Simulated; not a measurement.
# CrSBr (Pmmn): notebook

The runs below take CrSBr through single point, with PBEsol.

Program: an electronic-structure code. These are calculated values, not measurements. Logs are shortened: lines on timing, memory, paths and dates and some standing lists are left out, and cuts for length are marked.

## Step 1: The structure

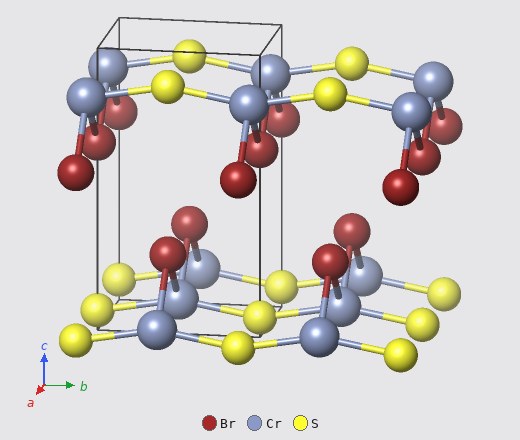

The structure, seen slightly off an axis (bromine red, chromium light blue, sulfur yellow).

The cell is a database's computed one.

## Step 2: Single point, PBEsol, collinear spin, ferromagnetic start, 22.14 Å³/atom (volume scaled by 0.94)

input.yaml

```yaml
crystal:
  lattice:
    - [3.4681816533, 0.0, 0.0]
    - [0.0, 4.6583941646, 0.0]
    - [0.0, 0.0, 8.222687282]
  atoms:
    - { symbol: Br, position: [0.5, 0.5, 0.33404214] }
    - { symbol: Br, position: [0.0, 0.0, 0.66595786] }
    - { symbol: Cr, position: [0.0, 0.5, 0.1212566], spin: 3.0 }
    - { symbol: Cr, position: [0.5, 0.0, 0.8787434], spin: 3.0 }
    - { symbol: S, position: [0.0, 0.0, 0.07049857] }
    - { symbol: S, position: [0.5, 0.5, 0.92950143] }
kpoints:
  mp_grid: { grid: [8, 6, 3] }
scf:
  occupations: { method: fermi_dirac, width: 0.05 }
hamiltonian:
  xc: pbesol
  pseudopotentials: { kind: all_electron, lapw: { basis_error: 0.001 } }
magnetization:
  spin_polarized: true
output:
  forces: true
  stress: true
  eigenvalues: true
```

Potentials or basis: all-electron LAPW, scalar-relativistic.

Run with:

```sh
$ dft run input.yaml --threads 4 --pin off --max-ram 14336MiB --backend cpu --events-out ev --progress --plain --runs-dir out
```

Log:

```text
Warning: RAYON_NUM_THREADS=4 ignored (pool sized by the plan → 4); use --threads N
LAPW: plane waves up to 8.805 Å⁻¹, error target 1.0e-3 eV per atom; small_component_spin mean_spin; S in spheres of 1.092 Å, 14 of its electrons in bands, Dirac shells []; Cr in spheres of 1.252 Å, 14 of its electrons in bands, Dirac shells []; Br in spheres of 1.212 Å, 25 of its electrons in bands, Dirac shells [] (how accurate: hamiltonian.pseudopotentials.lapw.basis_error, Limitations)
Engine: dft, aarch64-unknown-linux-gnu
Pseudopotentials: kind: all_electron
Pseudopotential: Br, LAPW, valence charge 25, lapw/all_electron/scalar/gaussian/Br, Koelling and Harmon's equation, gaussian nucleus
Pseudopotential: Cr, LAPW, valence charge 14, lapw/all_electron/scalar/gaussian/Cr, Koelling and Harmon's equation, gaussian nucleus
Pseudopotential: S, LAPW, valence charge 14, lapw/all_electron/scalar/gaussian/S, Koelling and Harmon's equation, gaussian nucleus
Functional definition: PBEsol
  exchange = pbesol_x
  correlation = pbesol_c
Crystal: 6 atoms, lattice volume = 132.847 Å³
Basis set: ecut = 295.3594545506921 eV, 1523 PW (Γ), exchange–correlation at level 2
Bands: 68, of which v1, the nominal top of the filled ones, is band 53 counted from 1 (52 counted from 0)
Symmetry: 8 space group operations
Space group: Pmmn (ITA 59), of the structure as read, at distance tolerance 5.1e-5 Å
Magnetic group: BNS 59.405 (UNI 503), of the structure as read, at distance tolerance 5.1e-5 Å
k-points: 40 of 144
Non-local potential: Br, projectors of the file, none
Non-local potential: Cr, projectors of the file, none
Non-local potential: S, projectors of the file, none
Initial density: superposition of atomic densities (chi_scale 0.1, normalization cell, long waves of neutral atoms (reshape's long-wave potential 2.12 eV rms, cloud 2.59 Å wide))
[... 28 lines left out ...]
Free energy (F): -220586.898544 eV
Harris-Foulkes:  -220586.898544 eV  (|F-HF|=1.75e-10)
Internal energy: -220586.897973 eV  (E = F + TS)
E sigma→0 (E₀):  -220586.898258 eV
Entropy (-TS):   -0.000571 eV (-0.095 meV/atom)
Fermi energy:    7.878358 eV
--- Per-component energies (eV) ---
  E_band       = -6954.492914
  E_kinetic    = 224887.164942
  E_xc         = -8890.034795
  E_electrostatic = -436584.028119  (all electrons and nuclei)
  E_smearing   = -0.000571  (= −TS)
  E_closure    = 0.000000  (closes the sum)
  E_atoms      = -220549.569842  (free atoms, spherical and without spin; not in F)
  Σ components = -220586.898544   (vs F -220586.898544, Δ=0.00e0)
  Basis errors (estimates in eV, not in F): energy 3.8e-4 per atom: plane waves 3.3e-4 (1.9e-4 summed), levels above the bands 1.1e-75, relativity 2.4e-8, radial functions 4.8e-5, core shells 6.7e-8; eigenvalues (radial functions only) 1.9e-6; not estimated: angular momenta, meshes, grids; target (lapw.basis_error) 1.0e-3; muffin-tin radii S 1.092 Å, Cr 1.252 Å, Br 1.212 Å
--- Forces (eV/Å), atoms counted from 1 ---
  atom   1  Br     0.00000000     0.00000000     0.26240331
  atom   2  Br     0.00000000     0.00000000    -0.26240331
  atom   3  Cr     0.00000000     0.00000000    -0.01083681
  atom   4  Cr     0.00000000     0.00000000     0.01083681
  atom   5  S      0.00000000     0.00000000     0.03289910
  atom   6  S      0.00000000     0.00000000    -0.03289910
  max |Σ_I F_I| component: 0.00e0 eV/Å
--- Stress (GPa, compression-positive) ---
        1.628090       0.000000       0.000000
        0.000000       0.672447       0.000000
        0.000000       0.000000       1.837579
  P = ⅓ Tr σ = 1.3794 GPa (13.794 kbar)
--- Band table (eV; the first three rows and the last of 80) ---
  k-point 0 ↑: bands = ["-223.9259", "-223.9259", "-197.4625", "-197.4625", "-159.5771", "-159.5771", "-159.5721", "-159.5721", "-159.4969", "-159.4969", "-142.5204", "-142.5203", "-142.5117", "-142.5117", "-142.4978", "-142.4978", "-64.8826", "-64.8807", "-53.1185", "-53.1185", "-53.1146", "-53.1146", "-53.0574", "-53.0574", "-53.0535", "-53.0535", "-53.0377", "-53.0376", "-36.3894", "-36.3751", "-36.3628", "-36.3521", "-36.3233", "-36.3165", "-7.7521", "-7.3712", "-6.3286", "-4.5662", "1.7758", "2.2721", "2.9214", "3.6297", "4.3020", "4.4409", "4.5793", "4.6112", "5.2872", "5.9322", "5.9564", "6.2451", "6.4843", "6.5801", "6.6293", "6.8827", "7.4265", "7.5417", "8.1841", "8.2119", "9.5874", "9.7193", "12.3628", "12.4711", "14.2215", "14.9501", "15.0111", "15.5382", "16.5142", "16.9914"]
  k-point 1 ↑: bands = ["-223.9259", "-223.9259", "-197.4625", "-197.4625", "-159.5771", "-159.5771", "-159.5721", "-159.5721", "-159.4969", "-159.4969", "-142.5204", "-142.5203", "-142.5117", "-142.5117", "-142.4978", "-142.4978", "-64.8826", "-64.8807", "-53.1185", "-53.1185", "-53.1146", "-53.1146", "-53.0574", "-53.0574", "-53.0535", "-53.0535", "-53.0377", "-53.0376", "-36.3894", "-36.3751", "-36.3628", "-36.3521", "-36.3233", "-36.3165", "-7.6757", "-7.4797", "-6.2925", "-4.5661", "1.7782", "2.0978", "3.1724", "3.6359", "4.2646", "4.2975", "4.7469", "4.7950", "5.3683", "5.5532", "5.9565", "6.2799", "6.4840", "6.5476", "6.5800", "6.8013", "7.2227", "7.7331", "8.1047", "8.3036", "9.6378", "9.7133", "12.6372", "13.1751", "14.1671", "14.4278", "15.0913", "15.3779", "15.9576", "16.7955"]
  k-point 2 ↑: bands = ["-223.9259", "-223.9259", "-197.4625", "-197.4625", "-159.5771", "-159.5771", "-159.5721", "-159.5721", "-159.4969", "-159.4969", "-142.5204", "-142.5203", "-142.5117", "-142.5117", "-142.4978", "-142.4978", "-64.8825", "-64.8808", "-53.1185", "-53.1185", "-53.1146", "-53.1146", "-53.0574", "-53.0574", "-53.0535", "-53.0535", "-53.0377", "-53.0376", "-36.3892", "-36.3775", "-36.3609", "-36.3524", "-36.3228", "-36.3170", "-7.7010", "-7.3762", "-6.2300", "-4.6794", "1.5334", "2.5459", "2.7954", "3.6483", "4.2321", "4.3665", "4.4268", "4.6695", "5.2876", "5.7549", "5.7925", "5.8901", "6.3848", "6.6817", "6.7894", "7.0272", "7.1072", "7.1190", "8.7562", "9.2320", "9.6429", "9.7869", "12.7092", "12.8593", "14.4197", "14.4322", "14.6794", "15.6422", "16.6067", "16.8665"]
  k-point 39 ↓: bands = ["-223.9226", "-223.9226", "-197.4850", "-197.4850", "-159.5767", "-159.5767", "-159.5738", "-159.5738", "-159.4844", "-159.4844", "-142.5527", "-142.5527", "-142.5444", "-142.5444", "-142.5274", "-142.5274", "-61.9921", "-61.9921", "-53.1217", "-53.1217", "-53.1178", "-53.1178", "-53.0475", "-53.0475", "-53.0456", "-53.0456", "-53.0243", "-53.0243", "-33.5414", "-33.5414", "-33.5312", "-33.5312", "-33.4797", "-33.4797", "-6.9588", "-6.9588", "-4.9478", "-4.9478", "1.5402", "1.5402", "3.2074", "3.2074", "4.0404", "4.0404", "4.4669", "4.4669", "4.7518", "4.7518", "5.6467", "5.6467", "9.1768", "9.1768", "9.7221", "9.7221", "9.8473", "9.8473", "11.1637", "11.1637", "11.3055", "11.3055", "14.0399", "14.0399", "15.0152", "15.0152", "15.9110", "15.9110", "16.5416", "16.5416"]
```

It took 73 s on 4 threads of Arm Neoverse V1, shared host; peak memory 1.4 GiB.

What came out:

| Item | Value |
| --- | --- |
| Free energy | -220586.8985 eV |
| Pressure | 1.4 GPa |
| Largest force | 0.262 eV/Å |
| Band gap on the k mesh | 0.37 eV, direct |
| Net moment | 6.00 μB per cell |
| Absolute moment | 6.48 μB per cell |
| Site moments | Br +0.03; Cr +2.84; S -0.07 μB |

Caveat: an odd mesh through Γ misses points on the zone boundary, where band edges often lie; only a ferromagnetic start was run, and an antiferromagnetic order may lie lower in energy.

## Step 3: Single point, PBEsol, collinear spin, ferromagnetic start, 22.61 Å³/atom (volume scaled by 0.96)

input.yaml: that of step 2 with these lines changed.

```diff
@@ -2,5 +2,5 @@
   lattice:
-    - [3.4681816533, 0.0, 0.0]
-    - [0.0, 4.6583941646, 0.0]
-    - [0.0, 0.0, 8.222687282]
+    - [3.4926062724, 0.0, 0.0]
+    - [0.0, 4.6912008382, 0.0]
+    - [0.0, 0.0, 8.2805954384]
   atoms:
```

Potentials or basis: all-electron LAPW, scalar-relativistic.

Run with:

```sh
$ dft run input.yaml --threads 4 --pin off --max-ram 14336MiB --backend cpu --events-out ev --progress --plain --runs-dir out
```

Wall time 73 s (4 threads of Arm Neoverse V1, shared host); peak memory 1.4 GiB.

The run converged. Its results:

| Quantity | Value |
| --- | --- |
| Free energy | -220586.9085 eV |
| Pressure | -0.2 GPa |
| Largest force | 0.101 eV/Å |
| Band gap on the k mesh | 0.35 eV, direct |
| Net moment | 6.00 μB per cell |
| Absolute moment | 6.54 μB per cell |
| Site moments | Br +0.02; Cr +2.86; S -0.08 μB |

Caveat: an odd mesh through Γ misses points on the zone boundary, where band edges often lie; only a ferromagnetic start was run, and an antiferromagnetic order may lie lower in energy.

## Step 4: Single point, PBEsol, collinear spin, ferromagnetic start, 23.08 Å³/atom (volume scaled by 0.98)

input.yaml: that of step 3 with these lines changed.

```diff
@@ -2,5 +2,5 @@
   lattice:
-    - [3.4926062724, 0.0, 0.0]
-    - [0.0, 4.6912008382, 0.0]
-    - [0.0, 0.0, 8.2805954384]
+    - [3.5166939734, 0.0, 0.0]
+    - [0.0, 4.7235549699, 0.0]
+    - [0.0, 0.0, 8.3377047978]
   atoms:
```

Run with:

```sh
$ dft run input.yaml --threads 4 --pin off --max-ram 14336MiB --backend cpu --events-out ev --progress --plain --runs-dir out
```

It took 72 s on 4 threads of Arm Neoverse V1, shared host; peak memory 1.4 GiB.

The run converged. Its results:

* Free energy: -220586.8921 eV
* Pressure: -1.6 GPa
* Largest force: 0.225 eV/Å
* Band gap on the k mesh: 0.34 eV, direct
* Net moment: 6.00 μB per cell
* Absolute moment: 6.59 μB per cell
* Site moments: Br +0.02; Cr +2.89; S -0.09 μB

Caveat: an odd mesh through Γ misses points on the zone boundary, where band edges often lie; only a ferromagnetic start was run, and an antiferromagnetic order may lie lower in energy.

## Step 5: Single point, PBEsol, collinear spin, ferromagnetic start, 23.55 Å³/atom

input.yaml: that of step 4 with these lines changed.

```diff
@@ -2,5 +2,5 @@
   lattice:
-    - [3.5166939734, 0.0, 0.0]
-    - [0.0, 4.7235549699, 0.0]
-    - [0.0, 0.0, 8.3377047978]
+    - [3.54045614, 0.0, 0.0]
+    - [0.0, 4.75547185, 0.0]
+    - [0.0, 0.0, 8.39404235]
   atoms:
```

Run with:

```sh
$ dft run input.yaml --threads 4 --pin off --max-ram 14336MiB --backend cpu --events-out ev --progress --plain --runs-dir out
```

Wall time 75 s (4 threads of Arm Neoverse V1, shared host); peak memory 1.4 GiB.

The run converged. Its results:

* Free energy: -220586.8521 eV
* Pressure: -2.9 GPa
* Largest force: 0.340 eV/Å
* Band gap on the k mesh: 0.32 eV, direct
* Net moment: 6.00 μB per cell
* Absolute moment: 6.65 μB per cell
* Site moments: Br +0.01; Cr +2.91; S -0.10 μB

Caveat: an odd mesh through Γ misses points on the zone boundary, where band edges often lie; only a ferromagnetic start was run, and an antiferromagnetic order may lie lower in energy.

## Step 6: Single point, PBEsol, collinear spin, ferromagnetic start, 24.03 Å³/atom (volume scaled by 1.02)

input.yaml: that of step 5 with these lines changed.

```diff
@@ -2,5 +2,5 @@
   lattice:
-    - [3.54045614, 0.0, 0.0]
-    - [0.0, 4.75547185, 0.0]
-    - [0.0, 0.0, 8.39404235]
+    - [3.5639035527, 0.0, 0.0]
+    - [0.0, 4.7869659589, 0.0]
+    - [0.0, 0.0, 8.4496336545]
   atoms:
```

Potentials or basis: all-electron LAPW, scalar-relativistic.

Run with:

```sh
$ dft run input.yaml --threads 4 --pin off --max-ram 14336MiB --backend cpu --events-out ev --progress --plain --runs-dir out
```

Wall time 74 s (4 threads of Arm Neoverse V1, shared host); peak memory 1.4 GiB.

Results (log left out):

```yaml
Free_energy: -220586.7910 eV
Pressure: -4.0 GPa
Largest_force: 0.446 eV/Å
Band_gap_on_the_k_mesh: 0.30 eV, direct
Net_moment: 6.00 μB per cell
Absolute_moment: 6.70 μB per cell
Site_moments: Br +0.01; Cr +2.94; S -0.11 μB
```

Caveat: an odd mesh through Γ misses points on the zone boundary, where band edges often lie; only a ferromagnetic start was run, and an antiferromagnetic order may lie lower in energy.

## Step 7: Single point, PBEsol, collinear spin, ferromagnetic start, 24.50 Å³/atom (volume scaled by 1.04)

input.yaml: that of step 6 with these lines changed.

```diff
@@ -2,5 +2,5 @@
   lattice:
-    - [3.5639035527, 0.0, 0.0]
-    - [0.0, 4.7869659589, 0.0]
-    - [0.0, 0.0, 8.4496336545]
+    - [3.5870464321, 0.0, 0.0]
+    - [0.0, 4.8180510244, 0.0]
+    - [0.0, 0.0, 8.504502943]
   atoms:
```

Run with:

```sh
$ dft run input.yaml --threads 4 --pin off --max-ram 14336MiB --backend cpu --events-out ev --progress --plain --runs-dir out
```

Run time: 74 s. Hardware: 4 threads of Arm Neoverse V1, shared host; peak memory 1.4 GiB.

Results (log left out):

| Item | Value |
| --- | --- |
| Free energy | -220586.7111 eV |
| Pressure | -5.0 GPa |
| Largest force | 0.555 eV/Å |
| Band gap on the k mesh | 0.28 eV, direct |
| Net moment | 6.00 μB per cell |
| Absolute moment | 6.76 μB per cell |
| Site moments | Br +0.00; Cr +2.96; S -0.12 μB |

Caveat: an odd mesh through Γ misses points on the zone boundary, where band edges often lie; only a ferromagnetic start was run, and an antiferromagnetic order may lie lower in energy.

## Step 8: Single point, PBEsol, collinear spin, ferromagnetic start, 24.97 Å³/atom (volume scaled by 1.06)

input.yaml: that of step 7 with these lines changed.

```diff
@@ -2,5 +2,5 @@
   lattice:
-    - [3.5870464321, 0.0, 0.0]
-    - [0.0, 4.8180510244, 0.0]
-    - [0.0, 0.0, 8.504502943]
+    - [3.6098944776, 0.0, 0.0]
+    - [0.0, 4.8487400749, 0.0]
+    - [0.0, 0.0, 8.558673212]
   atoms:
```

Run with:

```sh
$ dft run input.yaml --threads 4 --pin off --max-ram 14336MiB --backend cpu --events-out ev --progress --plain --runs-dir out
```

It took 75 s on 4 threads of Arm Neoverse V1, shared host; peak memory 1.4 GiB.

It converged, with:

| Quantity | Value |
| --- | --- |
| Free energy | -220586.6146 eV |
| Pressure | -5.9 GPa |
| Largest force | 0.681 eV/Å |
| Band gap on the k mesh | 0.26 eV, direct |
| Net moment | 6.00 μB per cell |
| Absolute moment | 6.82 μB per cell |
| Site moments | Br -0.01; Cr +2.99; S -0.13 μB |

Caveat: an odd mesh through Γ misses points on the zone boundary, where band edges often lie; only a ferromagnetic start was run, and an antiferromagnetic order may lie lower in energy.
